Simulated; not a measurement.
Start from this file.

```xyz
6
Lattice="3.4159 0.0000 0.0000 0.0000 3.4159 0.0000 0.0000 0.0000 5.3463" Properties=species:S:1:pos:R:3 pbc="T T T"
Hf    1.7079    1.7079    2.6732
Hf    0.0000    0.0000    0.0000
O     0.0000    1.7079    3.7324
O     1.7079    0.0000    4.2870
O     1.7079    0.0000    1.6139
O     0.0000    1.7079    1.0593
```

Give a crystallographic description of this input.

Answer. The material is HfO₂. Space group: P4_2/nmc (No. 137). Lattice: primitive tetragonal. The cell comprises 2 formula units: 2 Hf, 4 O. The Hf atoms are each bonded to eight O in a distorted cubic arrangement at 2.01 to 2.35 Å. Each O has four Hf in a distorted tetrahedral arrangement at 2.01 to 2.35 Å. Some metal-metal contacts may not be counted. The bonds build a three-dimensional framework.

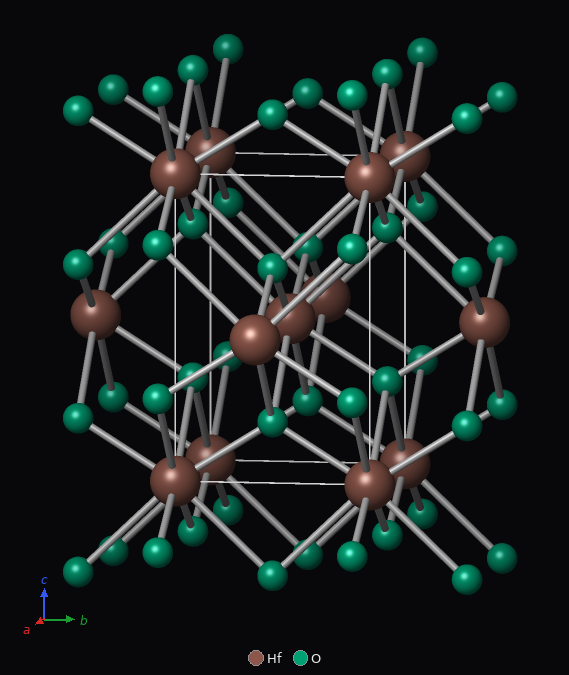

Crystal structure, ball-and-stick style, seen slightly off an axis. The wireframe shows the conventional unit cell. The bonded neighbours beyond the faces are included.

The model was built from a structure listed in the Materials Project. It was relaxed with the program, DFT r2SCAN, scalar-relativistic, plane waves, PAW under a constraint or pressure on the cell, so some stress remains.

At this level of theory the cell isn't at rest (compressed, at 21 GPa), so its distances can differ from those at equilibrium, the more so the softer the solid.

The r2SCAN cell relaxation behind this (6 atoms in its input) took 23 s (wall time) on one thread of Intel Xeon 6975P-C (Granite Rapids), with a peak memory of 0.56 GiB. Command: `dft run input.yaml --threads 1 --pin off --max-ram 2560MiB --backend cpu --events-out ev --progress --plain --runs-dir out`. The host was shared, so the time is rough. The program was a development build.
